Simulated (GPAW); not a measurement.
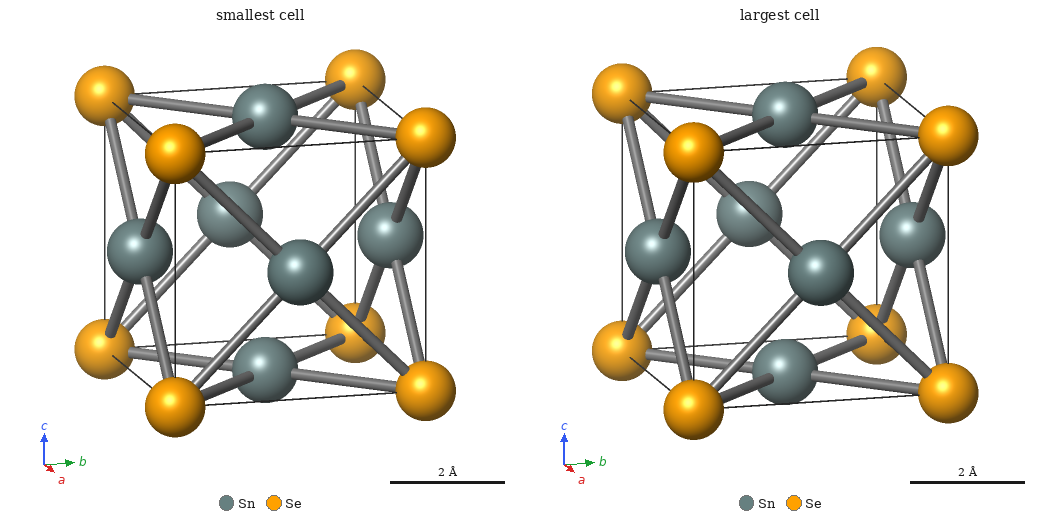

Sn₃Se, Cu₃Au (L1₂) type, space group Pm-3m (No. 221), relaxed (cell and atoms, zero pressure) with five choices of dispersion term on top of PBEsol; the smallest and the largest of the relaxed conventional cells are drawn to one scale (sticks follow a distance rule). The start was a structure listed in the Materials Project. It needn't be the stable form of this composition.

Alike in all runs: GPAW 26.7.0; functional PBEsol; potentials PAW data sets generated in the run's folder for this functional; cutoff 600 eV; k mesh 6 × 6 × 6 on the run's cell of 4 atoms; occupations fermi-dirac, width 0.05 eV; no spin polarisation; no spin-orbit coupling. All runs are metallic.

```tsv
level	volume (Å³/atom)	a (Å)
D3(BJ)	23.99	4.578
none	25.15	4.651
D3	24.67	4.621
D4	?	?
D3(BJ)-ATM	24.11	4.586
```

> Fill in the row of D4.

Volume 24.42 Å³/atom; a 4.606 Å. That is between D3(BJ)-ATM and D3 in volume.

> Order the levels by the relaxed volume, smallest first.

D3(BJ) (23.99 Å³/atom), D3(BJ)-ATM (24.11 Å³/atom), D4 (24.42 Å³/atom), D3 (24.67 Å³/atom), none (25.15 Å³/atom). Rows within a few tenths of a per cent can't be told apart.

Caveat: semilocal functionals underestimate gaps, so a compound with a small gap can come out metallic; the grids may change between steps; pairwise dispersion terms can overbind metals strongly.

Cost: 5 timed runs behind this (inputs of 4 atoms) took 3 to 3.2 min of wall time each (median 3.2 min), on one thread of Arm Neoverse V1. Among them: PBEsol cell relaxation, 3 min; PBEsol+D3 cell relaxation, 3.1 min; PBEsol+D3(BJ) cell relaxation, 3.2 min; PBEsol+D4 cell relaxation, 3.2 min. This isn't a like-for-like benchmark. The hosts were shared with other jobs, which can slow a run.
